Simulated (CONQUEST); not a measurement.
**MgO: density-of-states run**

- system: MgO (Fm-3m, 4 atoms in the cell)
- method: Kohn-Sham DFT of a periodic cell, PBE, PseudoDojo NC PBE, no spin polarisation (CONQUEST 1.3)

The structure derives from a Materials Project entry.

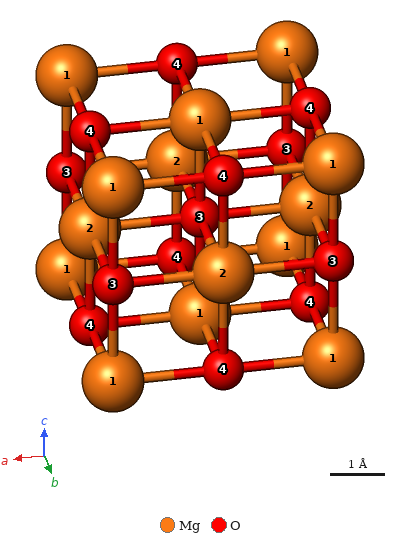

**Figure 1.** The structure (ball-and-stick view of the cell 2 times as large as that of the calculation, set on its symmetry axes, seen at an oblique angle; atoms are numbered from 1 in the order of the input). Near neighbours in the crystal (not all of them lie inside the picture): Mg has 6 O at 2.10 Å; O has 6 Mg at 2.10 Å.

Input
```
IO.Title MgO
IO.Coordinates coords.dat
IO.FractionalAtomicCoords F
IO.Iprint 2
IO.Iprint_init 1
General.NumberOfSpecies 2
General.PseudopotentialType hamann
AtomMove.TypeOfRun static
AtomMove.FullStress T
Grid.GridCutoff 100
DM.SolutionMethod diagon
Diag.MPMesh T
Diag.GammaCentred T
Diag.MPMeshX 8
Diag.MPMeshY 8
Diag.MPMeshZ 5
Diag.kT 0.00183747
minE.SCTolerance 1e-6
SC.MaxIters 100
IO.AtomChargeOutput T
IO.writeDOS T
IO.write_proj_DOS T
IO.DumpChargeDensity T
IO.DumpTotPot T
%block ChemicalSpeciesLabel
1 24.310 Mg
2 16.000 O
%endblock
```

Command:
```bash
Conquest, then PostProcessCQ with the Process lines added to Conquest_input
```

Output
```
Simulation cell dimensions:     5.6042 a0 x     5.6042 a0 x     7.9255 a0

      Atomic coordinates (a0)
         Atom         X         Y         Z  Species
            1    0.0000    0.0000    0.0000        1
            2    2.8021    2.8021    3.9628        1
            3    0.0000    0.0000    3.9628        2
            4    2.8021    2.8021    0.0000        2

         Monkhorst-Pack mesh:   8 x   8 x   5 gamma-centred
        This calculation includes non-local pseudopotentials,
         with a maximum core radius of      9.03060065

    Job title: MgO
    Job to be run: static calculation

    Ground state search:
      Support functions represented with PAO basis
      1:1 PAO to SF mapping
      Non-spin-polarised electrons
      Solving for the K matrix using diagonalisation
      Using Fermi-Dirac smearing

    Integration grid size:     32 x   32 x   36

    Integration grid spacing:  0.175 a0 x 0.175 a0 x 0.220 a0

    Number of species:  2
    --------------------------------------------------------
    |   #  mass (au)  Charge (e)  SF Rad (a0)  NSF  Label  |
    --------------------------------------------------------
    |   1     24.310      10.000        9.467    5  Mg     |
    |   2     16.000       6.000        5.284    4  O      |
    --------------------------------------------------------
          SCF tolerance:                 0.00000100
          SCF iterations:               100

    The functional used will be GGA PBE96

           radial cut-off to be used is taken to be max PAO cut-off radius for this species:    9.030601

           greatest ang. mom. for making density from PAOs:  1

           radial cut-off to be used is taken to be max PAO cut-off radius for this species:    4.914330

           greatest ang. mom. for making density from PAOs:  1
    Minimum blocs/proc is      576. Maximum blocs/proc is      576
    set_atom_dens: In set_atomic_density, electrons :      32.000000000000
 matrix_size & matrix_size_padH =           18          18

    Screened ion int: energy:    -115.279976602372 Ha

    new_SC_potl: Starting.  Tolerance:  0.10000E-05

    PulayMixSC: Starting Pulay mixing, A_up =  0.500 A_dn =  0.500
    PulayMixSC: Spin non-polarised calculation.
          Harris-Foulkes Energy            :      -152.083535941533739 Ha
          (TS=0 as O(N) or entropic contribution is negligible)
          DFT Total Energy                 :      -151.518588646969874 Ha
          Total number of electrons        :        32.000000000000639
    PulayMixSC: Pulay iteration     1 residual:              0.12324E-01
          Harris-Foulkes Energy            :      -151.733548120958432 Ha
          (TS=0 as O(N) or entropic contribution is negligible)
          DFT Total Energy                 :      -151.705515431132994 Ha
          Total number of electrons        :        32.000006337957892
    PulayMixSC: Pulay iteration     2 residual:              0.27270E-02
          Harris-Foulkes Energy            :      -151.715502182726766 Ha
          (TS=0 as O(N) or entropic contribution is negligible)
          DFT Total Energy                 :      -151.715504839338791 Ha
          Total number of electrons        :        32.000010744968804
    PulayMixSC: Pulay iteration     3 residual:              0.16094E-03
          Harris-Foulkes Energy            :      -151.715505075852263 Ha
          (TS=0 as O(N) or entropic contribution is negligible)
          DFT Total Energy                 :      -151.715505227151482 Ha
          Total number of electrons        :        32.000012382273056
    PulayMixSC: Pulay iteration     4 residual:              0.25718E-04
          Harris-Foulkes Energy            :      -151.715505232297232 Ha
          (TS=0 as O(N) or entropic contribution is negligible)
          DFT Total Energy                 :      -151.715505232548765 Ha
          Total number of electrons        :        32.000012692364514
    PulayMixSC: Pulay iteration     5 residual:              0.64074E-06
    PulayMixSC: Reached SCF tolerance of  0.64074E-06 after      5 iterations
      | Number of electrons      =        32.000013
      |* band energy as 2Tr[K.H] =       -40.451282288436062 Ha
      |  screened ion-ion energy =      -115.279976602371775 Ha
      |  Ha correction           =        -1.929538505550631 Ha
      |  XC correction           =         5.945288927015901 Ha
      |* Harris-Foulkes energy   =      -151.715505232297232 Ha
      |* DFT total energy        =      -151.715505232548765 Ha
      |  estimated accuracy      =         0.000000000251532 Ha
    get_E_and_F: Change in energy during last step of electronic optimisation: -0.15644E-06

    BIBLIOGRAPHY: Please consider citing the following references in the conquest.bib file

    CONQUEST:         Bowler2002pt, Miyazaki2004, Nakata2020
    Basis:            Bowler2019
    DM:               Bowler:2006xr
    Pseudopotentials: Hamann2013, Bowler2019
    XC functional:    Perdew1996
```

File coords.dat
```
    5.6041865540     0.0000000000     0.0000000000
    0.0000000000     5.6041865540     0.0000000000
    0.0000000000     0.0000000000     7.9255166296
4
  0.0000000000   0.0000000000   0.0000000000 1 T T T
  2.8020932770   2.8020932770   3.9627583148 1 T T T
  0.0000000000   0.0000000000   3.9627583148 2 T T T
  2.8020932770   2.8020932770   0.0000000000 2 T T T
```

File PostProcessCQ.log
```
CONQUEST charge density conversion and STM image simulation

D. R. Bowler (UCL) and A. Nakata (NIMS)

  Creating projected density of states (pDOS); also generating DOS

  Calculating density of states (DOS)
    Reading k-points from eigenvalues file, not setting from input file
    Fermi level:     -0.11608 Ha   (=    -3.159 eV)
  Reading bands between   -0.100E+13Ha and    0.100E+13Ha
  Bands     1 to    18 were written out by CONQUEST
  DOS lower limit set by user:     -0.56610 Ha
  DOS upper limit set by user:      0.23390 Ha
  Sigma set by user:     0.005000 Ha
  Dividing DOS into   301 bins of width     0.002800 Ha
 iDOS_low is    10.000000000000092
  DOS between      -0.586 Ha and Ef integrates to       12.000 electrons
  DOS between      -0.586 Ha and       0.254 Ha integrates to       16.000 electrons

  Calculating projected density of states (DOS)
    Resolving in l
    Producing pDOS for all atoms in cell
  Opening block file: hilbert_make_blk.dat
  Original run on        1 processors
  Results of integrating pDOS between      -0.586 and       0.254 Ha (electrons per atom).
       Atom       Total        l=0        l=1        l=2
          1       0.614      0.608      0.005
          2       0.614      0.608      0.005
          3       5.386      0.111      5.275
          4       5.386      0.111      5.275
  Integrated pDOS:      12.000 electrons
```

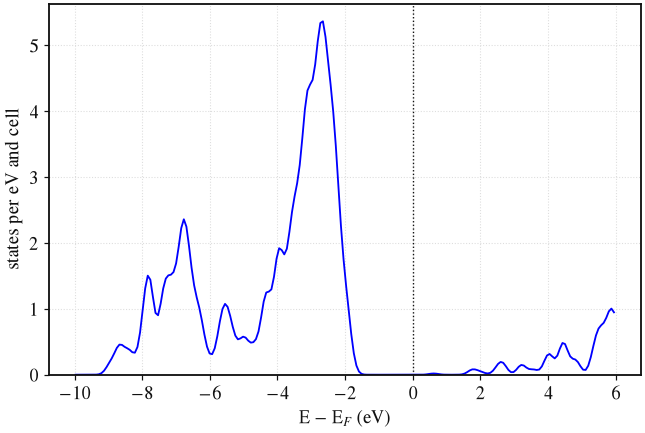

**Figure 2.** Density of states from the levels on the mesh of the run, whose fine structure reflects that mesh, with energies from the Fermi level of the run. At the top of the window the curve may fall because the computed bands end.

Key numbers

| quantity | value |
| --- | --- |
| outcome | converged |
| space group (tolerance 0.01 Å) | Fm-3m (225) |
| electrons treated | 32 |
| free energy | −4128.3892 eV |
| Fermi energy of the self-consistent step | −3.159 eV |
| gap on the k-point mesh | 2.42 eV |
| hardware | 1 thread of AMD EPYC (Zen 5), 16 GiB of memory available, shared host |
| wall time | 9.2 s |
| peak memory | 0.22 GiB |

Remarks

Points of doubt noted for this run: small atomic basis.
